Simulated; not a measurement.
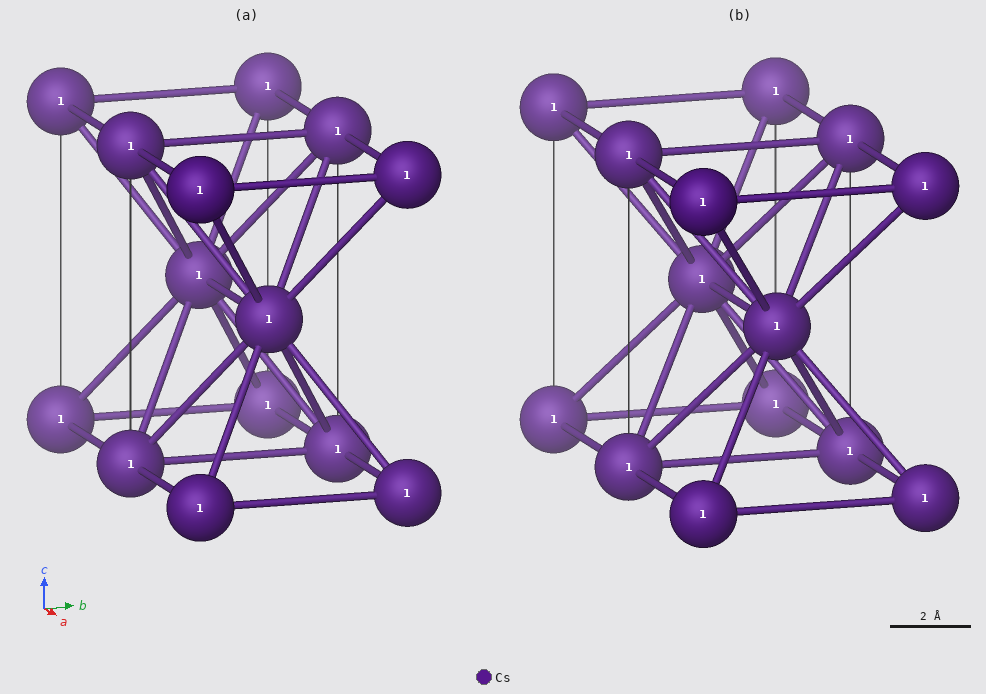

Left: a symmetric starting cell of Cs. Right: the same structure after one change, at the same scale. Style: ball-and-stick. Shown: the conventional cell (2 times the calculation's cell), repeated 2 × 1 × 1 with one cell outlined, slightly off an axis. Lengths and directions refer to the drawn axes.

The calculation used DFT PBEsol, scalar-relativistic, plane waves, PAW. (plane-wave cutoff 420 eV; k-point mesh 12 × 12 × 12; occupations gaussian; smearing width 0.1 eV; no spin polarisation)

### What distinguishes the right structure from the left one?

The cell is strained by −1.8 % along c and +7.2 % across it (volume +12.7 %), the atoms keeping their fractional coordinates. No relaxation follows. The starting cell wasn't computed here and needn't be at equilibrium, so the pressure needn't be due to the change alone.

### How do the computed properties respond?

The pressure is −0.3 GPa (not all of it need come from the change, since the unchanged cell can be under pressure at this level too). All forces vanish by symmetry. Some distances before and after: Cs–Cs 5.500 → 5.894 Å, Cs–Cs 5.649 → 5.792 Å. The space group stays I4/mmm (No. 139).

The PBEsol single point behind this took 6.8 s (wall time) on one thread (processor not recorded). Launch command: `dft run input.yaml --threads 1 --pin off --max-ram 1331MiB --backend cpu --events-out ev --progress --plain --runs-dir out`. The program was a development build.
